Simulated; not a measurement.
System: Bi₂Se₃ (space group R-3m).

Computed with an electronic-structure code: plane-wave DFT, no spin polarisation; energies at scaled volumes of the given cell, shape and fractions fixed, counted from the fit's minimum, third-order Birch-Murnaghan fit. All runs: no spin polarisation.

k mesh 8×8×8; occupations Fermi–Dirac; smearing width 0.05 eV.

Settings that differ: LDA: density cutoff 9000 eV, wave cutoff 1800 eV, potentials JTH-PAW-LDA; PBEsol: density cutoff 1680 eV, wave cutoff 420 eV, potentials built-in PAW; PBE: density cutoff 1680 eV, wave cutoff 420 eV, potentials built-in PAW.

Describe the result: the energy against volume, with one curve for each functional. The cases: LDA; PBEsol; PBE.

The fitted equilibrium volumes, smallest first, are LDA 27.560, PBEsol 28.235, PBE 29.566 Å³/atom. The fitted bulk moduli, smallest first, are PBE 56.7, PBEsol 63.9, LDA 68.2 GPa.

LDA:
```json
{"volume (Å³/atom)": "26.68", "energy (meV/atom)": "6.41"}
{"volume (Å³/atom)": "27.24", "energy (meV/atom)": "0.79"}
{"volume (Å³/atom)": "27.81", "energy (meV/atom)": "0.48"}
{"volume (Å³/atom)": "28.38", "energy (meV/atom)": "4.90"}
{"volume (Å³/atom)": "28.95", "energy (meV/atom)": "13.55"}
{"volume (Å³/atom)": "29.51", "energy (meV/atom)": "25.98"}
{"volume (Å³/atom)": "30.08", "energy (meV/atom)": "41.78"}
```

PBEsol:
```json
{"volume (Å³/atom)": "26.68", "energy (meV/atom)": "19.07"}
{"volume (Å³/atom)": "27.24", "energy (meV/atom)": "7.43"}
{"volume (Å³/atom)": "27.81", "energy (meV/atom)": "1.31"}
{"volume (Å³/atom)": "28.38", "energy (meV/atom)": "0.14"}
{"volume (Å³/atom)": "28.95", "energy (meV/atom)": "3.40"}
{"volume (Å³/atom)": "29.51", "energy (meV/atom)": "10.64"}
{"volume (Å³/atom)": "30.08", "energy (meV/atom)": "21.42"}
```

PBE:
```json
{"volume (Å³/atom)": "26.68", "energy (meV/atom)": "60.30"}
{"volume (Å³/atom)": "27.24", "energy (meV/atom)": "37.49"}
{"volume (Å³/atom)": "27.81", "energy (meV/atom)": "20.62"}
{"volume (Å³/atom)": "28.38", "energy (meV/atom)": "9.10"}
{"volume (Å³/atom)": "28.95", "energy (meV/atom)": "2.40"}
{"volume (Å³/atom)": "29.51", "energy (meV/atom)": "0.02"}
{"volume (Å³/atom)": "30.08", "energy (meV/atom)": "1.53"}
```

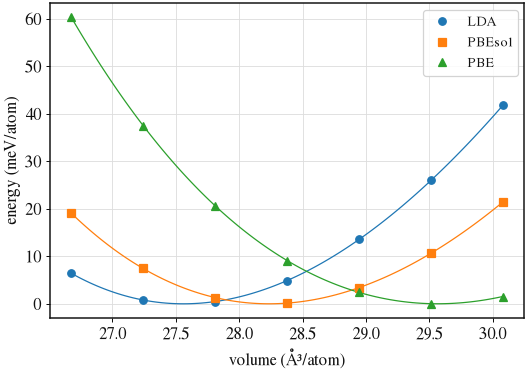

Limits of the calculation: spin-orbit coupling left out, heavy elements; the atomic fractions, and in a volume scan the shape, are frozen while scaling, which makes layered, chain and framework solids too stiff.

Wall-clock times with 5 atoms in the input: PBEsol single point (7 runs), 5.4 to 8 s each; PBE single point (7 runs), 8.6 to 17 s each; LDA single point (7 runs), 29 to 43 s each; PBEsol equation of state, 44 s; PBE equation of state, 82 s; LDA equation of state, 3.7 min. They ran on 2 threads of Arm Neoverse V2 or Intel Xeon 6975P-C (Granite Rapids). Each time covers all that its run computed. The hosts were shared, and the program was a development build.
